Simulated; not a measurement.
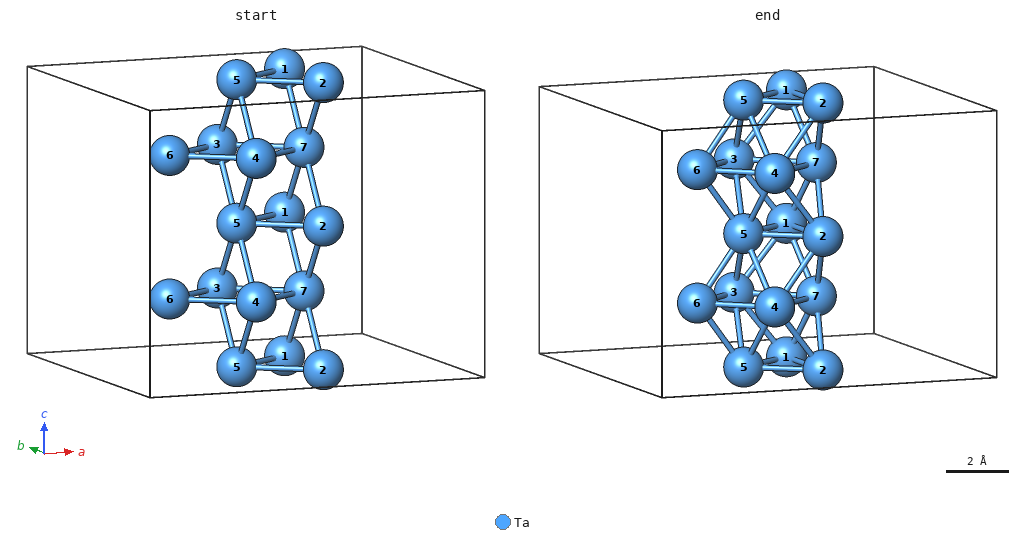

The structure of a wire of composition Ta before (left) and after (right) a relaxation, at one scale.

Style: ball-and-stick. Shown: the 2 repeat of the cell, with the vacuum cut short, slightly off an axis.

Case: wire along [1 1 0], 7 atoms a period.

Theory: DFT PBE, scalar-relativistic, plane waves, PAW.

The input:
```yaml
crystal:
  lattice:
    - [13.7, 0.0, 0.0]
    - [0.0, 12.6, 0.0]
    - [0.0, 0.0, 4.6934773201]
  atoms:
    - { symbol: Ta, position: [0.6712947927, 0.6316980016, 0.0] }
    - { symbol: Ta, position: [0.6712947927, 0.3683019984, 0.0] }
    - { symbol: Ta, position: [0.5, 0.6316980016, 0.5] }
    - { symbol: Ta, position: [0.5, 0.3683019984, 0.5] }
    - { symbol: Ta, position: [0.5, 0.5, 0.0] }
    - { symbol: Ta, position: [0.3287052073, 0.5, 0.5] }
    - { symbol: Ta, position: [0.6712947927, 0.5, 0.5] }
basis:
  ecutwfc: 420
kpoints:
  mp_grid: { grid: [1, 1, 12] }
hamiltonian:
  xc: pbe
scf:
  occupations: { method: gaussian, width: 0.05 }
output:
  forces: true
  stress: true
  eigenvalues: true
  populations: true
  write_density: true
  write_potential: true
  elf: true
  volumetric_format: npy
relax:
  adjacent_minimum: "off"
  f_tol: 0.02
  max_steps: 45
  cell: { fix: [a, b, alpha, beta, gamma], stress_tol: 0.03 }
```

Run as
```bash
dft run input.yaml --threads 4 --pin off --max-ram 11264MiB --backend cpu --events-out ev --progress --plain --runs-dir out
```

**Summarise the run.**

The largest move relative to the centre of the atoms is that of Ta6, 0.55 Å. Along the periodic axis the drawn cell goes c 9.387 → 8.728 Å (−7.0 %). Some distances before and after: Ta5–Ta6 3.319 → 2.715 Å, Ta1–Ta3 3.319 → 2.804 Å, Ta1–Ta5 2.874 → 2.640 Å, Ta1–Ta2 3.319 → 3.117 Å. New near contacts form, among them: Ta5–Ta6 (3.32 → 2.71 Å). Among the angles between lasting bonds that change: Ta1–Ta7–Ta2 180.0° → 162.7°, Ta3–Ta5–Ta4 180.0° → 164.5°, Ta3–Ta6–Ta4 70.5° → 81.9°. The energy falls by 3.582 eV per cell of the calculation in 12 accepted moves (14 points after the start). Largest force component: 4.7 eV/Å at the start, 0.0055 eV/Å at the end. The line search rejected the trial step at point 5 of the run, counted from 0. The SCF was repeated once at an unchanged geometry on a basis and grid sized afresh for the cell, which shifted the energy by 1.7 meV per cell of the calculation at most.

Limits of the set-up: the k-point mesh may be coarse for a cell with partly filled bands.

The PBE cell relaxation behind this (7 atoms in its input) took 5.4 min of wall time on 4 threads of Intel Xeon at 2.5 GHz (Skylake/Cascade Lake), with a peak memory of 1.3 GiB. The host was shared, so the time is rough. The program was a development build.
